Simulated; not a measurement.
# NbC (Niobocarbide): response to strain, displacements and fields

Aim: for NbC (Niobocarbide), relax the cell, tighten the relaxation for response calculations, get the zone-centre modes and compute the elastic constants.

Program: an electronic-structure code. Level of theory: DFT LDA, scalar-relativistic, plane waves, PAW. These are calculated values, not measurements.

## (1) Starting point

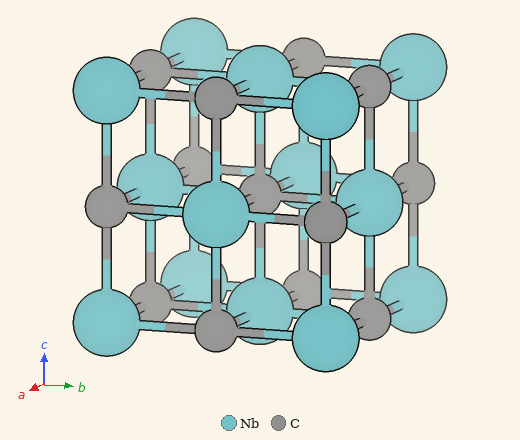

Start, viewed slightly off an axis; niobium teal, carbon grey. Atoms on the faces are drawn again on the opposite ones. The cell drawn here is the conventional one.

Coordinates:

```cif
data_structure
_symmetry_space_group_name_H-M 'Fm-3m'
_symmetry_Int_Tables_number 225
_cell_length_a 4.4691
_cell_length_b 4.4691
_cell_length_c 4.4691
_cell_angle_alpha 90.000
_cell_angle_beta 90.000
_cell_angle_gamma 90.000
_cell_volume 89.26
loop_
_atom_site_label
_atom_site_type_symbol
_atom_site_symmetry_multiplicity
_atom_site_Wyckoff_symbol
_atom_site_fract_x
_atom_site_fract_y
_atom_site_fract_z
_atom_site_occupancy
Nb1 Nb 4 a 0.00000 0.00000 0.00000 1
C1 C 4 b 0.50000 0.00000 0.00000 1
```

The structure comes from the Crystallography Open Database.

## (2) Quick check of gap, pressure and forces

File input.yaml:

```yaml
crystal:
  lattice:
    - [0.0, 2.23455, 2.23455]
    - [2.23455, 0.0, 2.23455]
    - [2.23455, 2.23455, 0.0]
  atoms:
    - { symbol: Nb, position: [0.0, 0.0, 0.0] }
    - { symbol: C, position: [0.5, 0.5, 0.5] }
basis:
  ecutwfc: 420
kpoints:
  mp_grid: { grid: [8, 8, 8] }
hamiltonian:
  xc: lda
scf:
  occupations: { method: gaussian, width: 0.1 }
output:
  forces: true
  stress: true
  eigenvalues: true
```

Launch:

```sh
$ dft run input.yaml --threads 1 --pin off --max-ram 2560MiB --backend cpu --events-out ev --progress --plain --runs-dir out
```

Standard output (excerpt; [...] marks lines left out):

```text
Warning: RAYON_NUM_THREADS=1 ignored (pool sized by the plan → 1); use --threads N
[...]
Pseudopotentials: kind: paw
Pseudopotential: Nb, paw, valence charge 13, recommended cutoff 420 eV (normal), Nb.paw
Pseudopotential: C, paw, valence charge 4, recommended cutoff 420 eV (normal), C.paw
Functional definition: SPW92
[...]
Crystal: 2 atoms, lattice volume = 22.315 Å³
Basis set: ecut = 420 eV, 411 PW (Γ)
Bands: 13, of which v1, the nominal top of the filled ones, is band 9 counted from 1 (8 counted from 0)
Symmetry: 48 space group operations
Space group: Fm-3m (ITA 225), of the structure as read, at distance tolerance 2.8e-5 Å
k-points: 29 of 512
[...]
SCF converged after 6 iterations
Free energy (F): -4686.816750 eV
[...]
E sigma→0 (E₀):  -4686.814638 eV
Entropy (-TS):   -0.004224 eV (-2.112 meV/atom)
Fermi energy:    18.644078 eV
[...]
--- Forces (eV/Å), atoms counted from 1 ---
  atom   1  Nb    -0.00000000     0.00000000    -0.00000000
  atom   2  C      0.00000000    -0.00000000     0.00000000
[...]
--- Stress (GPa, compression-positive) ---
       -8.887795      -0.000000      -0.000000
        0.000000      -8.887795      -0.000000
       -0.000000       0.000000      -8.887795
  P = ⅓ Tr σ = -8.8878 GPa (-88.878 kbar)
--- Band table (eV; the first three rows and the last of 29) ---
  k-point 0: bands = ["-37.0609", "-12.8370", "-12.8370", "-12.8370", "5.2192", "17.1800", "17.1800", "17.1800", "18.3009", "18.3009", "18.3009", "18.8636", "18.8636", "26.2350", "28.4775", "40.8486", "40.8486"]
[...]
```

Wall time 0.52 s (1 thread of an x86-64 CPU, shared host); peak memory 0.33 GiB.

From the probe: pressure -8.9 GPa, largest force 0.00 eV/Å, gap on this mesh none (metal). Stress or forces are large, so a loose relaxation on a coarse mesh comes first.

## (3) Rough relaxation on the coarse mesh

input.yaml, as its differences from that of step 2:

```diff
@@ -20 +20,6 @@
   eigenvalues: true
+relax:
+  adjacent_minimum: "off"
+  f_tol: 0.05
+  max_steps: 80
+  cell: { stress_tol: 0.5 }
```

Launch:

```sh
$ dft run input.yaml --threads 1 --pin off --max-ram 2560MiB --backend cpu --events-out ev --progress --plain --runs-dir out
```

Standard output:

```text
Warning: RAYON_NUM_THREADS=1 ignored (pool sized by the plan → 1); use --threads N
Engine: dft, x86_64-unknown-linux-gnu
[... 4 set-up lines as earlier in the session ...]
  exchange = slater_x
  correlation = pw_c
Crystal: 2 atoms, lattice volume = 22.315 Å³
Basis set: ecut = 420 eV, 411 PW (Γ)
Bands: 13, of which v1, the nominal top of the filled ones, is band 9 counted from 1 (8 counted from 0)
[... 2 set-up lines as earlier in the session ...]
k-points: 29 of 512
Non-local potential: Nb, projectors of the file, l = 0: 3, l = 1: 2, l = 2: 2, l = 3: 1
Non-local potential: C, projectors of the file, l = 0: 2, l = 1: 2, l = 2: 1
PAW form: soft (Blöchl's): semilocal exchange-correlation on the pseudo side does not see the compensation charge
PAW frozen core: Nb, regenerated for the run's functional, and the local potential with it (the file was generated under x = pbe(κ = 0.804, μ = 0.2195149727645171), c = pbe(β = 0.06672455060314922))
PAW frozen core: C, regenerated for the run's functional, and the local potential with it (the file was generated under x = pbe(κ = 0.804, μ = 0.2195149727645171), c = pbe(β = 0.06672455060314922))
PAW one-centre angular grid: Nb, 590 points (default); XC on 64 Gauss nodes
PAW one-centre angular grid: C, 110 points (default); XC on 64 Gauss nodes
Initial density: superposition of atomic densities (neutral atoms: chi_scale 0, normalization atom), corrected by the library's trained network
Initial wavefunctions: pseudopotential atomic-orbital guess
Functional: x = slater, c = lda
SCF iter   1: F=—  HF=-4686.817283 eV  |F-HF|=—  |Δ(HF+E_count)|=         —  Δρ=5.96e-3  dr2=1.85e-3  ethr=1.77e-3  ⟨swp⟩=5.1  Hψ=4484  notcnv=0  defer=8
automatic band count: the SCF goes on with 17 bands, as 13 were too few: the levels above may hold too much charge
preconditioner: auto → none  [insulator: Δε(μ)=0.285 eV  Ē_g=13.909 eV  σ=0.100 eV  W_gap=0.64  n_scr=8 (ndim 8)  ℏωp=23.6 eV  f_vac=0.000  D(μ)=0.85/eV (n_scr^D=8)  ε∞_Penn≈3.9]
SCF iter   2: F=—  HF=-4686.816819 eV  |F-HF|=—  |Δ(HF+E_count)|=   4.65e-4  Δρ=2.88e-3  dr2=4.26e-4  ethr=1.09e-5  ⟨swp⟩=1.3  Hψ=751  notcnv=0  defer=10
SCF iter   3: F=—  HF=-4686.816748 eV  |F-HF|=—  |Δ(HF+E_count)|=   7.06e-5  Δρ=1.49e-4  dr2=3.51e-6  ethr=2.50e-6  ⟨swp⟩=1.1  Hψ=407  notcnv=0  defer=10
SCF iter   4: F=—  HF=-4686.816750 eV  |F-HF|=—  |Δ(HF+E_count)|=   1.73e-6  Δρ=5.77e-5  dr2=4.59e-7  ethr=2.06e-8  ⟨swp⟩=2.0  Hψ=652  notcnv=0  defer=10
iter 5 did not close the SCF: its close was put off for the readings that it lacked (scf_convergence_deferred on its scf_iter line)
SCF iter   5: F=-4686.816750 eV  HF=-4686.816750 eV  |F-HF|=1.39e-9  |Δ(HF+E_count)|=   1.93e-7  Δρ=5.64e-6  dr2=3.00e-9  ethr=2.70e-9  ⟨swp⟩=2.0  Hψ=645  notcnv=0  defer=10
SCF iter   6: F=-4686.816750 eV  HF=-4686.816750 eV  |F-HF|=2.82e-11  |Δ(HF+E_count)|=  4.78e-10  Δρ=1.15e-6  dr2=8.10e-11  ethr=1.77e-11  ⟨swp⟩=4.2  Hψ=1941  notcnv=0
SCF 1 converged in 6 iterations: F = -4686.816750 eV  dr2 = 8.10e-11
relax step   1: F+E_penalty+E_count = -4686.81674985 eV  Δ(F+E_penalty+E_count) = +0.000e0 eV  max|allowed force component| = 4.832e-30 eV/Å  Δτ_max = 0.0000 Å  P = -8.888 GPa  Ω = 22.315 Å³  (6 SCF iters, dr2 threshold 1.00e-7 eV, accepted)
Crystal: 2 atoms, lattice volume = 21.366 Å³
Bands: 17, of which v1, the nominal top of the filled ones, is band 9 counted from 1 (8 counted from 0)
Initial density: handed on by an earlier stage of this run
Initial wavefunctions: those handed on with the density
iter 1 solved again at ethr=1.92e-4 eV; its pass at ethr=3.10e-3 eV (dr2=3.26e-2 eV) is discarded
SCF iter   1: F=—  HF=-4686.838482 eV  |F-HF|=—  |Δ(HF+E_count)|=         —  Δρ=1.11e-2  dr2=3.21e-2  ethr=1.92e-4  ⟨swp⟩=1.8  Hψ=2884  notcnv=0
preconditioner: auto → none  [insulator: Δε(μ)=0.332 eV  Ē_g=14.433 eV  σ=0.100 eV  W_gap=0.68  n_scr=8 (ndim 8)  ℏωp=24.1 eV  f_vac=0.000  D(μ)=0.94/eV (n_scr^D=8)  ε∞_Penn≈3.8]
SCF iter   2: F=—  HF=-4686.832314 eV  |F-HF|=—  |Δ(HF+E_count)|=   6.17e-3  Δρ=5.11e-3  dr2=7.18e-3  ethr=1.89e-4  ⟨swp⟩=1.0  Hψ=493  notcnv=0
SCF iter   3: F=—  HF=-4686.830645 eV  |F-HF|=—  |Δ(HF+E_count)|=   1.67e-3  Δρ=4.72e-4  dr2=3.31e-5  ethr=4.22e-5  ⟨swp⟩=1.0  Hψ=496  notcnv=0
SCF iter   4: F=—  HF=-4686.830642 eV  |F-HF|=—  |Δ(HF+E_count)|=   2.72e-6  Δρ=7.82e-5  dr2=7.98e-7  ethr=1.95e-7  ⟨swp⟩=2.2  Hψ=601  notcnv=0
iter 5 did not close the SCF: its close was put off for the readings that it lacked (scf_convergence_deferred on its scf_iter line)
SCF iter   5: F=-4686.830642 eV  HF=-4686.830642 eV  |F-HF|=2.35e-9  |Δ(HF+E_count)|=   2.63e-8  Δρ=8.97e-6  dr2=3.60e-9  ethr=4.70e-9  ⟨swp⟩=2.5  Hψ=727  notcnv=0
SCF iter   6: F=-4686.830642 eV  HF=-4686.830642 eV  |F-HF|=4.73e-11  |Δ(HF+E_count)|=   3.08e-9  Δρ=5.76e-7  dr2=5.95e-11  ethr=2.12e-11  ⟨swp⟩=1.2  Hψ=1343  notcnv=0
SCF 2 converged in 6 iterations: F = -4686.830642 eV  dr2 = 5.95e-11
relax step   2: F+E_penalty+E_count = -4686.83064238 eV  Δ(F+E_penalty+E_count) = -1.389e-2 eV  max|allowed force component| = 1.315e-29 eV/Å  Δτ_max = 0.0000 Å  P = +5.310 GPa  Ω = 21.366 Å³  energy of the carried Pulay correction = +1.721e-3 eV  (6 SCF iters, dr2 threshold 2.00e-7 eV, accepted)
Crystal: 2 atoms, lattice volume = 21.711 Å³
iter 1 solved again at ethr=2.77e-5 eV; its pass at ethr=3.10e-3 eV (dr2=4.71e-3 eV) is discarded
SCF iter   1: F=—  HF=-4686.836538 eV  |F-HF|=—  |Δ(HF+E_count)|=         —  Δρ=4.18e-3  dr2=4.64e-3  ethr=2.77e-5  ⟨swp⟩=1.0  Hψ=2587  notcnv=0
preconditioner: auto → none  [insulator: Δε(μ)=0.287 eV  Ē_g=14.204 eV  σ=0.100 eV  W_gap=0.62  n_scr=8 (ndim 8)  ℏωp=23.9 eV  f_vac=0.000  D(μ)=0.80/eV (n_scr^D=8)  ε∞_Penn≈3.8]
SCF iter   2: F=—  HF=-4686.835642 eV  |F-HF|=—  |Δ(HF+E_count)|=   8.96e-4  Δρ=1.91e-3  dr2=1.03e-3  ethr=2.73e-5  ⟨swp⟩=1.0  Hψ=493  notcnv=0
SCF iter   3: F=—  HF=-4686.835404 eV  |F-HF|=—  |Δ(HF+E_count)|=   2.38e-4  Δρ=1.75e-4  dr2=3.93e-6  ethr=6.07e-6  ⟨swp⟩=1.0  Hψ=496  notcnv=0
SCF iter   4: F=—  HF=-4686.835404 eV  |F-HF|=—  |Δ(HF+E_count)|=   3.17e-7  Δρ=3.31e-5  dr2=1.58e-7  ethr=2.31e-8  ⟨swp⟩=2.2  Hψ=634  notcnv=0
iter 5 did not close the SCF: its close was put off for the readings that it lacked (scf_convergence_deferred on its scf_iter line)
SCF iter   5: F=-4686.835404 eV  HF=-4686.835404 eV  |F-HF|=3.57e-10  |Δ(HF+E_count)|=   2.83e-9  Δρ=3.35e-6  dr2=4.91e-10  ethr=9.27e-10  ⟨swp⟩=2.2  Hψ=667  notcnv=0
SCF iter   6: F=-4686.835404 eV  HF=-4686.835404 eV  |F-HF|=6.37e-12  |Δ(HF+E_count)|=  3.88e-10  Δρ=2.62e-7  dr2=9.61e-12  ethr=2.89e-12  ⟨swp⟩=1.0  Hψ=1306  notcnv=0
SCF 3 converged in 6 iterations: F = -4686.835404 eV  dr2 = 9.61e-12
relax step   3: F+E_penalty+E_count = -4686.83540374 eV  Δ(F+E_penalty+E_count) = -4.761e-3 eV  max|allowed force component| = 2.268e-30 eV/Å  Δτ_max = 0.0000 Å  P = -0.229 GPa  Ω = 21.711 Å³  energy of the carried Pulay correction = +1.086e-3 eV  (6 SCF iters, dr2 threshold 2.00e-7 eV, accepted)
Initial wavefunctions: pseudopotential atomic-orbital guess (no wavefunctions were taken with the density)
iter 1 solved again at ethr=3.42e-8 eV; its pass at ethr=3.10e-3 eV (dr2=5.82e-6 eV) is discarded
SCF iter   1: F=—  HF=-4686.834477 eV  |F-HF|=—  |Δ(HF+E_count)|=         —  Δρ=1.05e-4  dr2=4.75e-7  ethr=3.42e-8  ⟨swp⟩=3.1  Hψ=3647  notcnv=0
preconditioner: auto → none  [insulator: Δε(μ)=0.297 eV  Ē_g=14.217 eV  σ=0.100 eV  W_gap=0.63  n_scr=8 (ndim 8)  ℏωp=23.9 eV  f_vac=0.000  D(μ)=0.84/eV (n_scr^D=8)  ε∞_Penn≈3.8]
SCF iter   2: F=—  HF=-4686.834479 eV  |F-HF|=—  |Δ(HF+E_count)|=   1.83e-6  Δρ=5.07e-5  dr2=8.44e-8  ethr=2.79e-9  ⟨swp⟩=1.0  Hψ=493  notcnv=0
iter 3 did not close the SCF: its close was put off for the readings that it lacked (scf_convergence_deferred on its scf_iter line)
SCF iter   3: F=-4686.834479 eV  HF=-4686.834479 eV  |F-HF|=4.32e-10  |Δ(HF+E_count)|=   4.63e-8  Δρ=4.30e-6  dr2=5.71e-10  ethr=4.97e-10  ⟨swp⟩=1.3  Hψ=531  notcnv=0
iter 4 did not close the SCF: its close was put off for the readings that it lacked (scf_convergence_deferred on its scf_iter line)
SCF iter   4: F=-4686.834479 eV  HF=-4686.834479 eV  |F-HF|=7.28e-12  |Δ(HF+E_count)|=  4.09e-10  Δρ=3.06e-7  dr2=1.02e-11  ethr=3.36e-12  ⟨swp⟩=2.5  Hψ=709  notcnv=0
iter 5 did not close the SCF: its close was put off for the readings that it lacked (scf_convergence_deferred on its scf_iter line)
SCF iter   5: F=-4686.834479 eV  HF=-4686.834479 eV  |F-HF|=0.00e0  |Δ(HF+E_count)|=  2.73e-12  Δρ=4.07e-8  dr2=2.50e-13  ethr=1.00e-12  ⟨swp⟩=1.0  Hψ=493  notcnv=0
iter 6 did not close the SCF: its close was put off for the readings that it lacked (scf_convergence_deferred on its scf_iter line)
SCF iter   6: F=-4686.834479 eV  HF=-4686.834479 eV  |F-HF|=0.00e0  |Δ(HF+E_count)|=    0.00e0  Δρ=2.66e-9  dr2=6.86e-16  ethr=1.00e-12  ⟨swp⟩=1.0  Hψ=493  notcnv=0
SCF iter   7: F=-4686.834479 eV  HF=-4686.834479 eV  |F-HF|=9.09e-13  |Δ(HF+E_count)|=  9.09e-13  Δρ=6.46e-10  dr2=5.88e-17  ethr=1.00e-12  ⟨swp⟩=1.0  Hψ=1102  notcnv=0
SCF 4 converged in 7 iterations: F = -4686.834479 eV  dr2 = 5.88e-17
relax step   4: F+E_penalty+E_count = -4686.83447879 eV  Δ(F+E_penalty+E_count) = +9.250e-4 eV  max|allowed force component| = 1.808e-30 eV/Å  Δτ_max = 0.0000 Å  P = -0.291 GPa  Ω = 21.711 Å³  stress off target by 2.91e-1 GPa  SCF on the basis re-selected at this cell (its energy is not comparable with the rows above)  (7 SCF iters)
basis re-selected at this cell: Δ(F+E_penalty+E_count) = +9.250e-4 eV, ΔP = -0.063 GPa vs the last step (what re-selecting the basis moved, of the pressure what is left beyond the Pulay correction that the steps carried, after the strain that the cell walked since its last selection, with what the two solves' SCF thresholds leave and, on support functions, any second-order correction that the steps lacked; it is no measure of the basis error at this ecutwfc). This SCF's stress stands 2.91e-1 GPa from its target on what of the cell is left free (relax.cell.stress_tol is 5.00e-1 GPa) and its largest allowed force component is 1.81e-30 eV/Å (relax.f_tol is 5.00e-2 eV/Å): within both
SCF converged after 7 iterations
Free energy (F): -4686.834479 eV
Harris-Foulkes:  -4686.834479 eV  (|F-HF|=9.09e-13)
Internal energy: -4686.830301 eV  (E = F + TS)
E sigma→0 (E₀):  -4686.832390 eV
Entropy (-TS):   -0.004177 eV (-2.089 meV/atom)
Fermi energy:    19.232355 eV
--- Per-component energies (eV) ---
  E_band       = -26.978897
  E_kinetic    = 487.160694
  E_local      = -689.442890  (includes V_loc(G=0)·N_el)
  E_nonlocal   = 149.594304
  E_hartree    = 208.768771
  E_xc         = -224.416321
  E_vxc        = -274.920530  (∫ρ·V_xc dr)
  E_paw        = -3055.703687  (= ΣΔE_a)
  E_vpaw       = -116.908027  (= ΣTr[D̂ρ^β])
  E_aug_tail   = 0.000010  (compensation charges beyond the density's cutoff)
  E_ewald      = -1563.279710
  E_core_change = 0.488527  (= ΣΔE_core)
  E_smearing   = -0.004177  (= −TS)
  E_closure    = -0.000000  (closes the sum)
  Σ components = -4686.834479   (vs F -4686.834479, Δ=0.00e0)
--- Forces (eV/Å), atoms counted from 1 ---
  atom   1  Nb    -0.00000000     0.00000000     0.00000000
  atom   2  C      0.00000000    -0.00000000    -0.00000000
  max |Σ_I F_I| component: 2.56e-30 eV/Å
--- Stress (GPa, compression-positive) ---
       -0.291315      -0.000000      -0.000000
       -0.000000      -0.291315      -0.000000
       -0.000000      -0.000000      -0.291315
  P = ⅓ Tr σ = -0.2913 GPa (-2.913 kbar)
--- Band table (eV; the first three rows and the last of 29) ---
  k-point 0: bands = ["-36.4342", "-12.1890", "-12.1890", "-12.1890", "5.6578", "17.7124", "17.7124", "17.7124", "18.8575", "18.8575", "18.8575", "19.4687", "19.4687", "27.1421", "29.0563", "41.9163", "41.9163"]
  k-point 1: bands = ["-36.4164", "-12.3354", "-12.2024", "-12.2024", "6.0663", "16.3567", "16.7527", "16.7527", "18.3303", "18.3303", "19.5252", "21.7581", "21.7581", "27.7724", "30.0006", "39.3817", "40.1412"]
  k-point 2: bands = ["-36.3729", "-12.6757", "-12.2346", "-12.2346", "7.1475", "14.3474", "15.1676", "15.1676", "19.3156", "19.3156", "20.2931", "24.5660", "24.5660", "28.4673", "31.8567", "36.5315", "36.5315"]
  k-point 28: bands = ["-36.2696", "-12.7658", "-12.7658", "-12.5278", "7.8600", "14.3491", "14.6641", "14.6641", "20.6754", "20.6754", "22.4815", "24.4969", "24.8368", "32.3518", "32.3518", "32.9883", "36.3494"]
--- Relaxed structure (3 steps of the walk, 3 accepted, 1 SCFs on fresh bases) ---
  F+E_penalty+E_count = -4686.83447879 eV   max|allowed force component| = 1.808e-30 eV/Å   (the final SCF, on the basis selected at the relaxed cell)
  cell:  # Å, volume = 21.7113 Å³
    - [1.019074406579118e-34, 2.214209581529265, 2.214209581529265]
    - [2.214209581529265, -6.878752244409047e-34, 2.214209581529265]
    - [2.214209581529265, 2.214209581529265, -4.8406034312508105e-34]
  atoms:
    - { symbol: Nb, position: [-4.7134453842417634e-36, 9.65134054869053e-36, 6.509043625858608e-36] }
    - { symbol: C, position: [0.5, 0.5, 0.5] }
```

Wall time 1.7 s (1 thread of an x86-64 CPU, shared host); peak memory 0.36 GiB.

The steps of the relaxation:

| step | energy from step 1 (eV/cell) | largest force component (eV/Å) | pressure (GPa) | volume (Å³) |
| --- | --- | --- | --- | --- |
| 1 | 0.0000 | 0.0000 | -8.89 | 22.32 |
| 2 | -0.0139 | 0.0000 | 5.31 | 21.37 |
| 3 | -0.0187 | 0.0000 | -0.23 | 21.71 |
| 4 | -0.0177 | 0.0000 | -0.29 | 21.71 |

Step 1 is the start. Step 4 repeats the geometry before it on a plane-wave basis chosen anew for that cell, so its energy need not be comparable with the rows above.

Lengths and angles in the start's conventional setting:

|  | before | after | change |
| --- | --- | --- | --- |
| a (Å) | 4.469 | 4.428 | -0.9 % |
| b (Å) | 4.469 | 4.428 | -0.9 % |
| c (Å) | 4.469 | 4.428 | -0.9 % |
| volume (Å³/atom) | 11.16 | 10.86 | -2.7 % |
| shortest distance (Å) | 2.235 | 2.214 | -0.9 % |
| space group (0.01 Å) | Fm-3m | Fm-3m | same |

The run keeps the 48 symmetry operations of the start, so it could not have lowered the symmetry.

## (4) The relaxation

File input.yaml:

```yaml
crystal:
  lattice:
    - [0.0, 2.2142095815, 2.2142095815]
    - [2.2142095815, 0.0, 2.2142095815]
    - [2.2142095815, 2.2142095815, 0.0]
  atoms:
    - { symbol: Nb, position: [0.0, 0.0, 0.0] }
    - { symbol: C, position: [0.5, 0.5, 0.5] }
basis:
  ecutwfc: 420
kpoints:
  mp_grid: { grid: [16, 16, 16] }
hamiltonian:
  xc: lda
scf:
  occupations: { method: gaussian, width: 0.1 }
output:
  forces: true
  stress: true
  eigenvalues: true
  write_density: true
  write_potential: true
  elf: true
  volumetric_format: npy
relax:
  adjacent_minimum: "off"
  f_tol: 0.005
  max_steps: 80
  cell: { stress_tol: 0.05 }
```

Launch:

```sh
$ dft run input.yaml --threads 1 --pin off --max-ram 2560MiB --backend cpu --events-out ev --progress --plain --runs-dir out
```

Standard output (excerpt; [...] marks lines left out):

```text
Warning: RAYON_NUM_THREADS=1 ignored (pool sized by the plan → 1); use --threads N
[...]
[... 4 set-up lines as earlier in the session ...]
[...]
Crystal: 2 atoms, lattice volume = 21.711 Å³
Basis set: ecut = 420 eV, 411 PW (Γ)
[...]
  cell:  # Å, volume = 21.6909 Å³
    - [6.114446439474708e-34, 2.2135153192846597, 2.2135153192846597]
    - [2.2135153192846597, -9.68120686250162e-34, 2.2135153192846597]
    - [2.2135153192846597, 2.2135153192846597, -5.095372032895584e-35]
  atoms:
    - { symbol: Nb, position: [1.2684652162259744e-35, -1.4496745328294747e-35, -1.449674532829578e-35] }
    - { symbol: C, position: [0.49999999999999994, 0.49999999999999994, 0.49999999999999994] }
```

It took 4.7 s on 1 thread of an x86-64 CPU, shared host; peak memory 0.42 GiB.

The steps of the relaxation:

| step | E - E(step 1) (eV/cell) | largest force component (eV/Å) | pressure (GPa) | volume (Å³) |
| --- | --- | --- | --- | --- |
| 1 | 0.0000 | 0.0000 | -0.32 | 21.71 |
| 2 | -0.0001 | 0.0000 | 0.15 | 21.68 |
| 3 | -0.0001 | 0.0000 | 0.00 | 21.69 |
| 4 | 0.0000 | 0.0000 | 0.00 | 21.69 |

Step 1 is the start. Step 4 repeats the geometry before it on a plane-wave basis chosen anew for that cell, so its energy need not be comparable with the rows above.

Lengths and angles in the start's conventional setting:

|  | before | after | change |
| --- | --- | --- | --- |
| a (Å) | 4.428 | 4.427 | 0.0 % |
| b (Å) | 4.428 | 4.427 | 0.0 % |
| c (Å) | 4.428 | 4.427 | 0.0 % |
| volume (Å³/atom) | 10.86 | 10.85 | -0.1 % |
| shortest distance (Å) | 2.214 | 2.214 | 0.0 % |
| space group (0.01 Å) | Fm-3m | Fm-3m | same |

The run keeps the 48 symmetry operations of the start, so it could not have lowered the symmetry.

Axes a, b and c in the maps are those of this run's conventional cell (a, b, c = 4.427, 4.427, 4.427 Å).

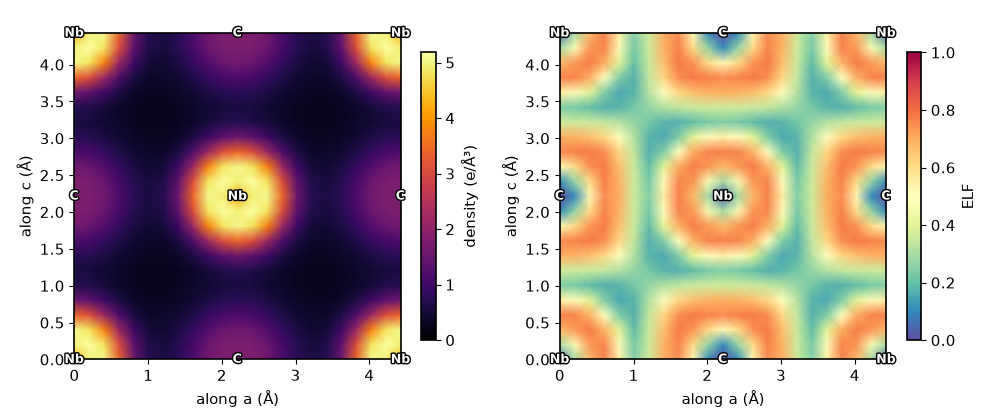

Density (left) and ELF (right) in a lattice plane of the grid's cell (edges 4.43 and 4.43 Å, at 0.000 of the third edge), which holds Nb and C. Only atoms in the plane are labelled. Both are smooth fields of the valence electrons: close to the nuclei they are not physical.

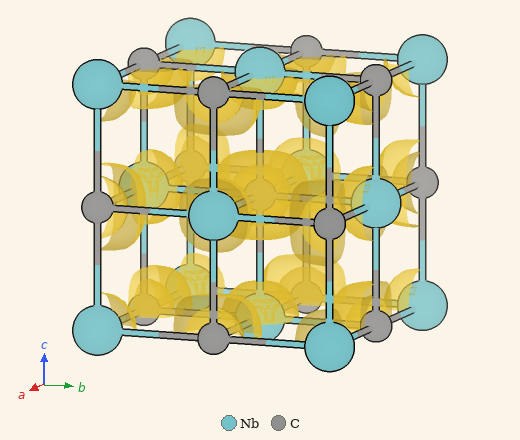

Surface of ELF = 0.72, drawn in one cell.

The highest ELF values outside the cores: 0.78 in the shell around C, 0.7 Å from C.

(Part 1 of 3 ends here.)
